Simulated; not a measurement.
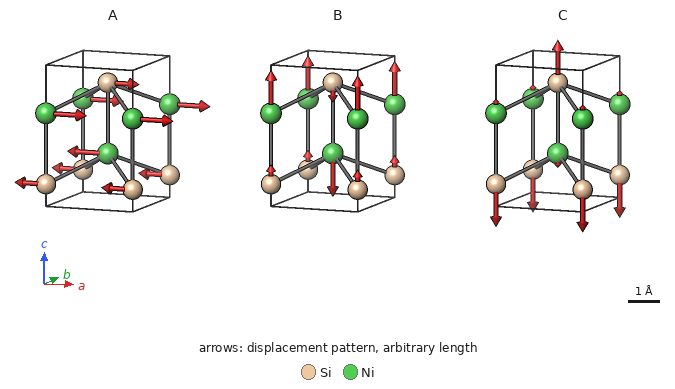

Three optical modes of solid SiNi at 1.02 times its rest volume at the zone centre, in no order. Displacements are drawn as red arrows; their common scale and sign are arbitrary. Style: ball-and-stick. Shown: the cell of the calculation, slightly off an axis.

Level of theory: DFT PBE, scalar-relativistic, plane waves, PAW. Set-up: plane-wave cutoff 420 eV; k-point mesh 14 × 12 × 10; occupations fermi dirac; smearing width 0.15 eV; no spin polarisation.

The frequencies depend somewhat on the k-mesh and the smearing.

### Order them from the lowest to the highest frequency (imaginary ones first).

A (169 cm⁻¹), B (235 cm⁻¹), C (390 cm⁻¹). A, B₂g: All motion is along a; atoms of one kind move against one another, with no net shift of any sublattice; it mainly bends the Ni–Si bonds; the kinetic energy is shared as Ni 80 %, Si 20 %. B, A_g: All motion is along c; atoms of one kind move against one another, with no net shift of any sublattice; the kinetic energy is shared as Ni 95 %, Si 5 %. C, A_g: All motion is along c; atoms of one kind move against one another, with no net shift of any sublattice; it stretches short Ni–Si bonds (2.37 Å); the kinetic energy is shared as Si 95 %, Ni 5 %. The crystal is metallic in this run.

Limits of the set-up: an element that often carries a moment was run without spin polarisation.

Cost: the PBE phonon run behind this took 2.3 min of wall time on 2 threads of Arm Neoverse V1, with a peak memory of 1.7 GiB. Launch command: `dft run input.yaml --threads 2 --pin off --max-ram 7168MiB --backend cpu --events-out ev --progress --plain --runs-dir out`. The host was shared with other jobs. The program was a development build.
